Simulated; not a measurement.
# From InP to GaP

System: InP (P6₃mc, 4 atoms in the cell).
Method of the first run: DFT, PBE, plane waves, PAW, no spin polarisation.
System of the second run: GaP (4 atoms in the cell).

On the first run: The structure derives from a Materials Project entry. On the second run: The structure was made by swapping elements on the sites of another compound; it need not be a known phase. Text and figures count atoms from 1; the logs count them from 0 in places.

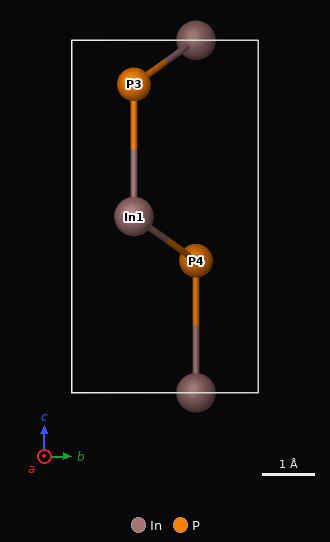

Fig. 1: The structure (ball-and-stick view of the cell of the calculation, along the a axis; atoms are numbered from 1 in the order of the input). Near neighbours in the crystal (not all of them lie inside the picture): In has 4 P at 2.58 to 2.59 Å; P has 4 In at 2.58 to 2.59 Å.

**Input, the first run**
```yaml
crystal:
  lattice:
    - [4.2074731333, 0.0, 0.0]
    - [-2.1037365666, 3.6437786192, 0.0]
    - [0.0, 0.0, 6.9021160024]
  atoms:
    - { symbol: In, position: [0.6666666667, 0.3333333333, 0.500100013] }
    - { symbol: In, position: [0.3333333333, 0.6666666667, 0.000100013] }
    - { symbol: P, position: [0.6666666667, 0.3333333333, 0.874900987] }
    - { symbol: P, position: [0.3333333333, 0.6666666667, 0.374900987] }
basis:
  ecutwfc: 420
  ecutrho_ratio: 4
kpoints:
  mp_grid: { grid: [9, 9, 4] }
hamiltonian:
  xc: pbe
scf:
  occupations: { method: gaussian, width: 0.02 }
output:
  forces: true
  eigenvalues: true
  stress: true
```

Launched with:
```bash
dft run input.yaml --threads 1 --pin off --max-ram 2560MiB --backend cpu --events-out ev --progress --plain --runs-dir out
```

Hardware: 1 thread of Arm Neoverse V2, 256 GiB of memory available, shared host.

**Output, shortened to warnings, some set-up lines, iterations and results (the first run)**
```
Basis set: ecut = 420 eV, 2057 PW (Γ), exchange–correlation on 60×60×96 points (8 copies of the dense FFT grid, shifted against one another)
Symmetry: 12 space group operations
k-points: 36 of 324 (time reversal used)
Initial density: superposition of atomic densities (neutral atoms: chi_scale 0, normalization atom), corrected by the library's trained network
[...]
SCF iter   1: F=—  HF=-12708.000438 eV  |F-HF|=—  |Δ(HF+E_count)|=         —  Δρ=1.84e-3  dr2=7.71e-3  ethr=1.77e-3  ⟨swp⟩=7.4  Hψ=4301  notcnv=0
SCF iter   2: F=—  HF=-12707.994205 eV  |F-HF|=—  |Δ(HF+E_count)|=   6.23e-3  Δρ=9.29e-4  dr2=1.14e-3  ethr=2.14e-5  ⟨swp⟩=2.4  Hψ=1895  notcnv=0
SCF iter   3: F=—  HF=-12707.994052 eV  |F-HF|=—  |Δ(HF+E_count)|=   1.53e-4  Δρ=2.99e-4  dr2=1.82e-4  ethr=3.16e-6  ⟨swp⟩=3.0  Hψ=1480  notcnv=0
SCF iter   4: F=—  HF=-12707.994122 eV  |F-HF|=—  |Δ(HF+E_count)|=   6.99e-5  Δρ=1.37e-4  dr2=2.75e-5  ethr=5.05e-7  ⟨swp⟩=2.0  Hψ=1004  notcnv=0
SCF iter   5: F=—  HF=-12707.994149 eV  |F-HF|=—  |Δ(HF+E_count)|=   2.68e-5  Δρ=2.67e-5  dr2=8.50e-7  ethr=7.64e-8  ⟨swp⟩=3.0  Hψ=1602  notcnv=0
SCF iter   6: F=-12707.994151 eV  HF=-12707.994150 eV  |F-HF|=9.49e-8  |Δ(HF+E_count)|=   1.22e-6  Δρ=4.19e-6  dr2=2.79e-8  ethr=2.78e-10  ⟨swp⟩=7.9  Hψ=4046  notcnv=0
SCF 1 converged in 6 iterations: F = -12707.994151 eV  dr2 = 2.79e-8
SCF converged after 6 iterations
Free energy (F): -12707.994151 eV
Harris-Foulkes:  -12707.994150 eV  (|F-HF|=9.49e-8)
Internal energy: -12707.994151 eV  (E = F + TS)
E sigma→0 (E₀):  -12707.994151 eV
Fermi energy:    6.672266 eV
--- Per-component energies (eV) ---
  E_band       = -122.349547
  E_kinetic    = 624.480234
  E_local      = -2861.385008  (includes V_loc(G=0)·N_el)
  E_nonlocal   = 802.627664
  E_hartree    = 1127.348763
  E_xc         = -551.990262
  E_vxc        = -318.120135  (∫ρ·V_xc dr)
  E_paw        = -9450.362651  (= ΣΔE_a)
  E_vpaw       = -624.653758  (= ΣTr[D̂ρ^β])
  E_aug_tail   = 0.000057  (compensation charges beyond the density's cutoff)
  E_ewald      = -2398.712948
  E_smearing   = -0.000000  (= −TS)
  E_closure    = 0.000000  (closes the sum)
  Σ components = -12707.994151   (vs F -12707.994151, Δ=0.00e0)
--- Forces (eV/Å), atoms counted from 1 ---
  atom   1  In     0.00000000     0.00000000     0.00083244
  atom   2  In    -0.00000000    -0.00000000     0.00083244
  atom   3  P     -0.00000000     0.00000000    -0.00083071
  atom   4  P     -0.00000000    -0.00000000    -0.00083071
  max |Σ_I F_I| component: 3.46e-6 eV/Å
--- Stress (GPa, compression-positive) ---
       -0.019825       0.000000       0.000000
        0.000000      -0.019825       0.000000
        0.000000      -0.000000      -0.008780
  P = ⅓ Tr σ = -0.0161 GPa (-0.161 kbar)
```

For the second run the input was changed thus:
```diff
-    - [4.2074731333, 0.0, 0.0]
-    - [-2.1037365666, 3.6437786192, 0.0]
-    - [0.0, 0.0, 6.9021160024]
+    - [3.8815504846, 0.0, 0.0]
+    - [-1.9407752423, 3.3615213257, 0.0]
+    - [0.0, 0.0, 6.3955287912]
-    - { symbol: In, position: [0.6666666667, 0.3333333333, 0.500100013] }
-    - { symbol: In, position: [0.3333333333, 0.6666666667, 0.000100013] }
-    - { symbol: P, position: [0.6666666667, 0.3333333333, 0.874900987] }
-    - { symbol: P, position: [0.3333333333, 0.6666666667, 0.374900987] }
+    - { symbol: Ga, position: [0.6666666667, 0.3333333333, 0.5004389781] }
+    - { symbol: Ga, position: [0.3333333333, 0.6666666667, 0.0004389781] }
+    - { symbol: P, position: [0.6666666667, 0.3333333333, 0.8745620219] }
+    - { symbol: P, position: [0.3333333333, 0.6666666667, 0.3745620219] }
-  ecutrho_ratio: 4
+  eigensolver: { kind: davidson }
+magnetization:
+  spin_polarized: true
```

How does the second run compare with the first run?

The total energies belong to different systems, so their difference says nothing on which is more stable or more accurate. The gap on the mesh goes from 0.50 to 1.29 eV. The volume per atom goes from 26.45 to 20.86 Å³. With spin allowed, the absolute moment of the cell comes to 0.00 μB. No starting moments were typed, and not all magnetic orders were tried. The SCF takes 11 iterations against 6. The plane waves at Γ go from 2057 to 1665. On the same kind of shared host the second run took about 1.7 times as long. The two runs start from different initial densities, which also moves the count.

**Output, shortened to warnings, some set-up lines, iterations and results (the second run)**
```
Basis set: ecut = 420 eV, 1665 PW (Γ), exchange–correlation on 54×54×90 points (8 copies of the dense FFT grid, shifted against one another)
Symmetry: 12 space group operations
k-points: 36 of 324 (time reversal used)
Initial density: superposition of atomic densities (chi_scale 0.1, normalization cell, long waves kept (reshape's long-wave potential 0.00 eV rms))
[...]
SCF iter   1: F=—  HF=-9079.375085 eV  |F-HF|=—  |Δ(HF+E_count)|=         —  Δρ=2.05e-2 (↑2.05e-2 ↓2.05e-2)  dr2=1.32e0  dr2_m=0.00e0  M=0.000 μB ∫|m|=0.000 μB  β_m=0.30  …
SCF iter   2: F=—  HF=-9078.553157 eV  |F-HF|=—  |Δ(HF+E_count)|=   8.22e-1  Δρ=1.49e-2 (↑1.49e-2 ↓1.34e-2)  dr2=5.20e-1  dr2_m=1.17e-2  M=0.522 μB ∫|m|=0.523 μB  …
SCF iter   3: F=—  HF=-9079.187690 eV  |F-HF|=—  |Δ(HF+E_count)|=         —  Δρ=1.65e-2 (↑1.49e-2 ↓1.65e-2)  dr2=6.92e-1  dr2_m=1.14e-2  M=0.000 μB ∫|m|=0.021 μB  β_m=0.30  …
SCF iter   4: F=—  HF=-9079.132228 eV  |F-HF|=—  |Δ(HF+E_count)|=         —  Δρ=1.12e-2 (↑1.12e-2 ↓1.12e-2)  dr2=3.66e-1  dr2_m=0.00e0  M=0.000 μB ∫|m|=0.000 μB  β_m=0.30  …
SCF iter   5: F=—  HF=-9079.101667 eV  |F-HF|=—  |Δ(HF+E_count)|=   3.06e-2  Δρ=8.32e-3 (↑8.32e-3 ↓8.32e-3)  dr2=2.05e-1  dr2_m=0.00e0  M=0.000 μB ∫|m|=0.000 μB  β_m=0.65  …
SCF iter   6: F=—  HF=-9079.079414 eV  |F-HF|=—  |Δ(HF+E_count)|=   2.23e-2  Δρ=1.11e-3 (↑1.11e-3 ↓1.11e-3)  dr2=6.00e-3  dr2_m=0.00e0  M=0.000 μB ∫|m|=0.000 μB  β_m=0.69  …
SCF iter   7: F=—  HF=-9079.080541 eV  |F-HF|=—  |Δ(HF+E_count)|=   1.13e-3  Δρ=7.39e-4 (↑7.39e-4 ↓7.39e-4)  dr2=1.39e-3  dr2_m=0.00e0  M=0.000 μB ∫|m|=0.000 μB  β_m=0.62  …
SCF iter   8: F=—  HF=-9079.080897 eV  |F-HF|=—  |Δ(HF+E_count)|=   3.57e-4  Δρ=3.06e-4 (↑3.06e-4 ↓3.06e-4)  dr2=3.34e-4  dr2_m=0.00e0  M=0.000 μB ∫|m|=0.000 μB  β_m=0.81  …
SCF iter   9: F=—  HF=-9079.081542 eV  |F-HF|=—  |Δ(HF+E_count)|=   6.44e-4  Δρ=5.52e-5 (↑5.52e-5 ↓5.52e-5)  dr2=9.55e-6  dr2_m=0.00e0  M=0.000 μB ∫|m|=0.000 μB  β_m=0.91  …
SCF iter  10: F=—  HF=-9079.081555 eV  |F-HF|=—  |Δ(HF+E_count)|=   1.34e-5  Δρ=1.27e-5 (↑1.27e-5 ↓1.27e-5)  dr2=4.27e-7  dr2_m=0.00e0  M=0.000 μB ∫|m|=0.000 μB  β_m=0.95  …
SCF iter  11: F=-9079.081556 eV  HF=-9079.081556 eV  |F-HF|=8.34e-8  |Δ(HF+E_count)|=   1.40e-6  Δρ=2.93e-6 (↑2.93e-6 ↓2.93e-6)  dr2=4.00e-8  dr2_m=0.00e0  M=0.000 μB …
SCF 1 converged in 11 iterations: F = -9079.081556 eV  dr2 = 4.00e-8
  Residual-converged pass: ⟨swp⟩=3.5  Hψ=1993  notcnv=0  max |occ|·‖R‖ = 6.6e-6 eV (tolerance 6.7e-6 eV)  dr2=3.98e-8  dr2_m=0.00e0  dr2_onsite=1.33e-8  max |Δocc| = 0.0e0
the search or the solves at the SCF's close seem to have found levels that the self-consistency loop had missed (the run counts 2). By its estimate they hold under 1e-12 electrons; where the run keeps them, the occupations were computed again with them
SCF converged after 11 iterations
Magnetization: 0.0000 μB (18.0000 up, 18.0000 down)
Absolute magnetization: 0.0000 μB (∫|ρ↑−ρ↓|)
Spin contamination: 0.0000 ħ² per cell (⟨S²⟩ above its minimum at these occupations)
Per-site moments (μB) at R_I (Å): [(0.0, 0.9822568054230948), (0.0, 0.9822568054230948), (0.0, 0.9822568054230948), (0.0, 0.9822568054230948)]
Free energy (F): -9079.081556 eV
Harris-Foulkes:  -9079.081556 eV  (|F-HF|=8.34e-8)
Internal energy: -9079.081556 eV  (E = F + TS)
E sigma→0 (E₀):  -9079.081556 eV
Fermi energy:    7.443983 eV
--- Per-component energies (eV) ---
  E_band       = -127.582268
  E_kinetic    = 370.794385
  E_local      = -4446.353352  (includes V_loc(G=0)·N_el)
  E_nonlocal   = 917.746321
  E_hartree    = 2052.983769
  E_xc         = -260.596514
  E_vxc        = -236.793640  (∫ρ·V_xc dr)
  E_paw        = -5117.241723  (= ΣΔE_a)
  E_vpaw       = -838.946066  (= ΣTr[D̂ρ^β])
  E_aug_tail   = -0.000208  (compensation charges beyond the density's cutoff)
  E_ewald      = -2596.414234
  E_smearing   = -0.000000  (= −TS)
  E_closure    = 0.000000  (closes the sum)
  Σ components = -9079.081556   (vs F -9079.081556, Δ=0.00e0)
--- Forces (eV/Å), atoms counted from 1 ---
  atom   1  Ga     0.00000000     0.00000000     0.00285515
  atom   2  Ga     0.00000000    -0.00000000     0.00285515
  atom   3  P     -0.00000000     0.00000000    -0.00285248
  atom   4  P     -0.00000000    -0.00000000    -0.00285248
  max |Σ_I F_I| component: 5.34e-6 eV/Å
--- Stress (GPa, compression-positive) ---
        0.011533       0.000000       0.000000
        0.000000       0.011533       0.000000
       -0.000000       0.000000      -0.023470
  P = ⅓ Tr σ = -0.0001 GPa (-0.001 kbar)
```

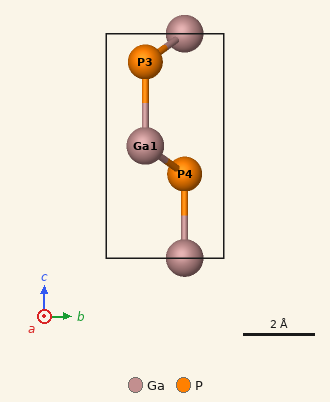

Fig. 2: The input structure of the second run (ball-and-stick view of the cell of the calculation, along the a axis; atoms are numbered from 1 in the order of the input).

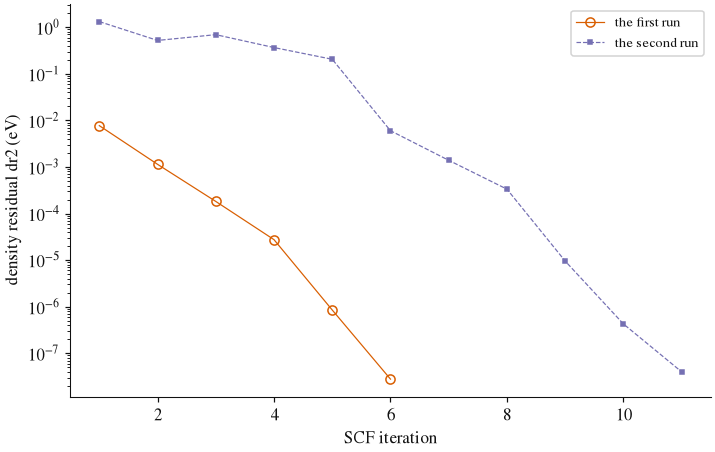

Fig. 3: Convergence of the two runs: density residual dr2 against the SCF iteration. The first run takes 6 iterations in all, and the second run takes 11.

**The two runs side by side**

| quantity | the first run | the second run |
| --- | --- | --- |
| outcome | converged | converged |
| free energy per atom (eV) | −3176.9985 | −2269.7704 |
| gap on the mesh (eV) | 0.50 | 1.29 |
| pressure (GPa) | −0.02 | 0.00 |
| volume per atom (Å³) | 26.45 | 20.86 |
| largest force (eV/Å) | 0.001 | 0.003 |
| SCF iterations | 6 | 11 |
| irreducible k-points | 36 | 36 |
| plane waves at Γ | 2057 | 1665 |
| net moment of the cell (μB) | – | 0.00 |
| absolute moment of the cell (μB) | – | 0.00 |
| wall time (shared host) | 8.5 s | 14 s |

For the second run: Warnings: spin is on but no starting moments are given.
